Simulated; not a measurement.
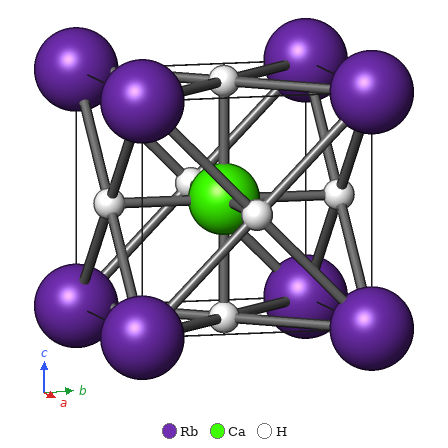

System: RbCaH₃, space group Pm-3m (No. 221). The picture shows the cell.

Input of the run:
```
crystal:
  lattice:
    - [4.4715966515, 0.0, 0.0]
    - [0.0, 4.4715966515, 0.0]
    - [0.0, 0.0, 4.4715966515]
  atoms:
    - { symbol: Rb, position: [0.0, 0.0, 0.0] }
    - { symbol: Ca, position: [0.5, 0.5, 0.5] }
    - { symbol: H, position: [0.0, 0.5, 0.5] }
    - { symbol: H, position: [0.5, 0.0, 0.5] }
    - { symbol: H, position: [0.5, 0.5, 0.0] }
kpoints:
  mp_grid: { grid: [6, 6, 6] }
hamiltonian:
  xc: pbesol
scf:
  occupations: { method: fixed }
phonons:
  method: dfpt
  dielectric: true
  qpoints: [[0, 0, 0]]
  rigid_motions: translations
```

Calculation: Born effective charges by linear response at the zone centre, in units of the proton charge, Cartesian axes of the given cell; DFT, PBEsol, plane waves, PAW. Level: PBEsol, no spin polarisation.

periodic directions 3; potentials PAW; wave cutoff 420 eV; k mesh 6×6×6.

What does the calculation give for the mean Born effective charge of each atom? The cases: Rb; Ca; H 1; H 2; H 3.

The largest in size is that of Ca, 1.75 e, and the charges add up to 0.00 e. H 1, H 2 and H 3 are equally anisotropic; for H 1: its diagonal components run from −1.11 to −0.87 e.

| atom | mean Born effective charge (e) | Born charge xx (e) | Born charge zz (e) |
| --- | --- | --- | --- |
| Rb | 1.10 | 1.100 | 1.100 |
| Ca | 1.75 | 1.755 | 1.755 |
| H 1 | −0.95 | −1.109 | −0.873 |
| H 2 | −0.95 | −0.873 | −0.873 |
| H 3 | −0.95 | −0.873 | −1.109 |

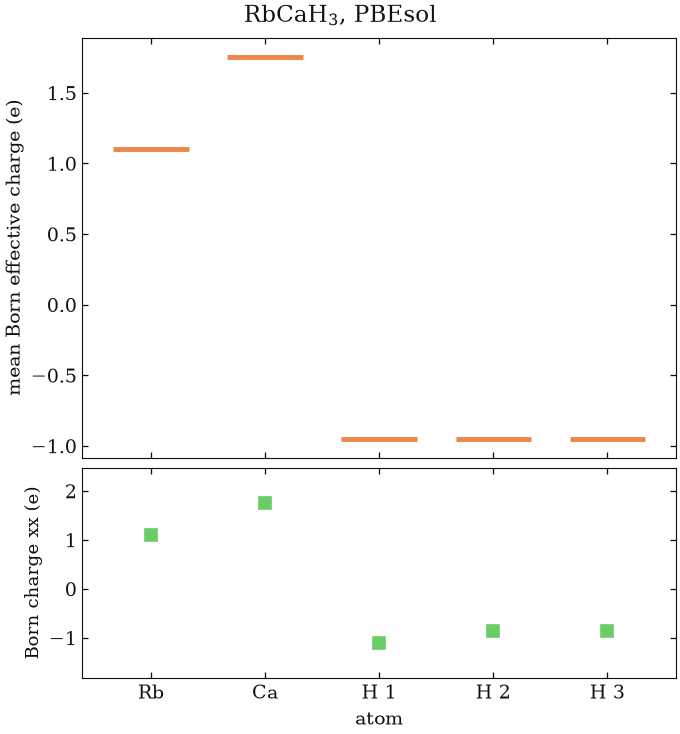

Limits of the calculation: empty bands loosely converged; reference bands not vouched for.
